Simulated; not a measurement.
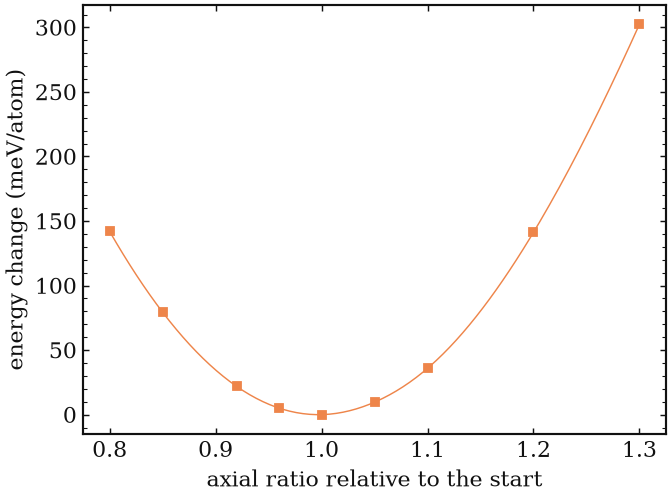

The plot gives the computed energy change against relative axial ratio for Au, space group Cmcm (No. 63).

The given structure:
```
CELL_PARAMETERS angstrom
1.41002 -2.51700 0.00000
1.41002 2.51700 0.00000
0.00000 0.00000 4.80068
ATOMIC_POSITIONS crystal
Au 0.66386 0.33614 0.25000
Au 0.33614 0.66386 0.75000
```

Calculation: deformation of a crystal at fixed volume, lengths along the axis scaled against those across it, fractional coordinates fixed, by plane-wave density functional theory with PAW datasets, free energies less that of the undisturbed cell; scalar-relativistic. Level: PBEsol, no spin polarisation.

- wave cutoff: 420 eV
- k mesh: 26×26×14
- occupations: Gaussian
- smearing width: 0.15 eV
- k shift: (0, 0, 0) (mesh steps)
- start: relaxed
- path: axial
- axis direction: (0, 0, 1) (Cartesian unit vector)

### At which relative axial ratio is the energy change least?

The lowest computed point is at relative axial ratio 1.00 (0 meV/atom).

Note: the atomic fractions, and in a volume scan the shape, are frozen while scaling, which makes layered, chain and framework solids too stiff.

The computed values:

| axial ratio relative to the start | energy change (meV/atom) |
| --- | --- |
| 0.80 | 142 |
| 0.85 | 79 |
| 0.92 | 22 |
| 0.96 | 5 |
| 1.00 | 0 |
| 1.05 | 10 |
| 1.10 | 36 |
| 1.20 | 141 |
| 1.30 | 302 |

Time and hardware: 9 of the runs behind this (PBEsol single point; inputs of 2 atoms) took 23 to 33 s of wall time each (median 25 s), on one thread of Intel Xeon 6975P-C (Granite Rapids). Launch command: `dft run input.yaml --threads 1 --pin off --max-ram 2560MiB --backend cpu --events-out ev --progress --plain --runs-dir out`. The hosts were shared, so the times are rough. The program was a development build.
